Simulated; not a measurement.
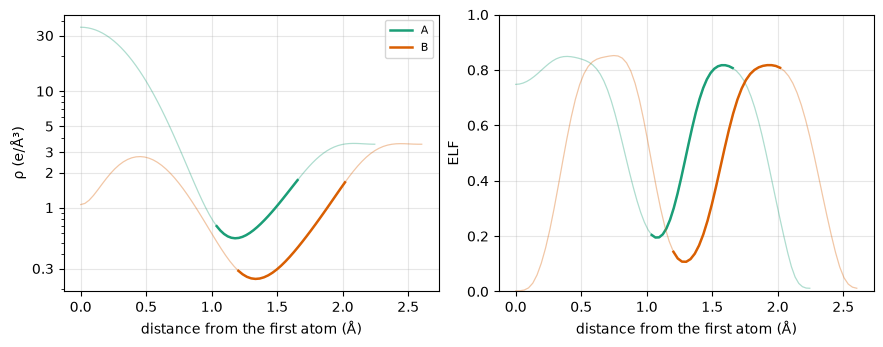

*SrHfN$_{2}$. Valence pseudo-density and electron localisation function along straight lines between neighbouring atoms. Thin, pale parts lie inside the atomic spheres.*

Space group R-3m; a cell that goes back to a database of computed crystals (as listed there, or changed since), not necessarily the ambient phase.

The calculation used DFT, PBEsol, PAW with the program's default frozen-core files, scalar-relativistic; relaxation of cell and atoms.

In a PAW calculation such maps are meaningful between the atoms, not at the nuclei.

```
Sr Hf N
1.0
     3.31989    0.00000    0.00000
    -1.65995    2.87511    0.00000
     0.00000    0.00000   17.58310
Sr Hf N
3 3 6
Direct
  0.00000 0.00000 0.00000
  0.66667 0.33333 0.33333
  0.33333 0.66667 0.66667
  0.33333 0.66667 0.16667
  0.00000 0.00000 0.50000
  0.66667 0.33333 0.83333
  0.00000 0.00000 0.23313
  0.66667 0.33333 0.56646
  0.33333 0.66667 0.89980
  0.66667 0.33333 0.10020
  0.33333 0.66667 0.43354
  0.00000 0.00000 0.76687
```

> Which curve belongs to which contact (Hf–N and Sr–N)? The first atom named is at distance zero.

Curve A: Hf–N (2.24 Å): ρ is about 0.57 e/Å³ halfway; the ELF peaks at about 0.80 in the valence shell of N, 0.7 Å from its nucleus, and is about 0.20 at the midpoint: no shared electron pair shows on this line. Curve B: Sr–N (2.60 Å): ρ is about 0.25 e/Å³ halfway; the ELF peaks at about 0.80 in the valence shell of N, 0.7 Å from its nucleus, and drops to about 0.10 between the two atoms: an ionic contact with no shared pair.

The PBEsol relaxation behind this (4 atoms in its input) needed 57 s on one thread of Intel Xeon Platinum 8488C (Sapphire Rapids), with a peak memory of 0.52 GiB. Command: `dft run input.yaml --threads 1 --pin off --max-ram 3072MiB --backend cpu --events-out ev --progress --plain --runs-dir out`. The host was shared with other jobs. The program was a development build.
